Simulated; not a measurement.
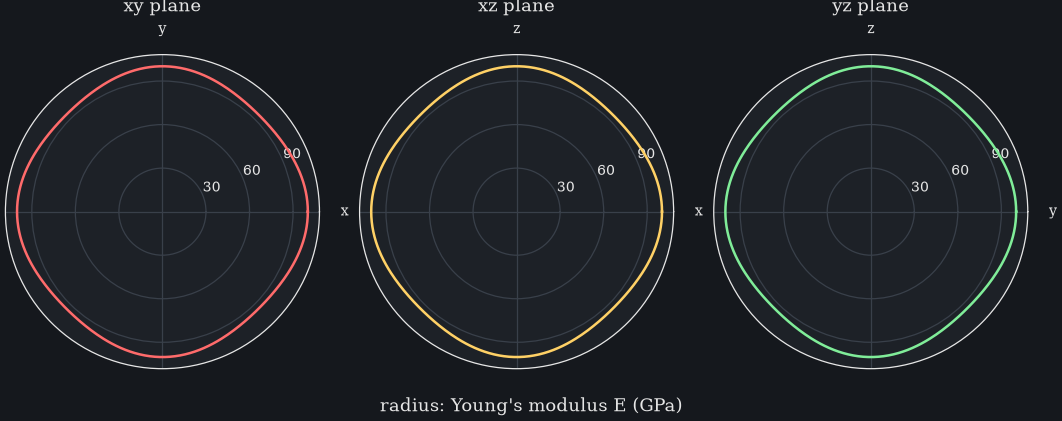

The plot gives the computed Young's modulus as a function of direction in the xy, xz and yz planes.

Calculation: plane-wave DFT, no spin polarisation; elastic constants in Voigt order on the axes of the given cell. Level: LDA.

For which of these solids was it computed?
A. AlN, Fm-3m (No. 225), 8.4 Å³/atom
B. GeSe, Fm-3m (No. 225), 22.2 Å³/atom
C. BaO, Fm-3m (No. 225), 20.8 Å³/atom

Answer. C, BaO: E along x, y, z: 100, 100, 100 GPa. The others give: GeSe, E along x, y, z: 147, 147, 147 GPa; AlN, E along x, y, z: 298, 298, 298 GPa.

For AlN, limits of the calculation: cell stressed by over 3 GPa.

For GeSe, limits of the calculation: cell stressed by over 3 GPa.

Time and hardware: 3 timed runs behind this (LDA elastic-constant) took 1.7 to 3.3 s of wall time each, on 2 threads of Intel Xeon Platinum 8259CL (Skylake/Cascade Lake) or Intel Xeon Platinum 8488C (Sapphire Rapids). Shared hosts; development build.
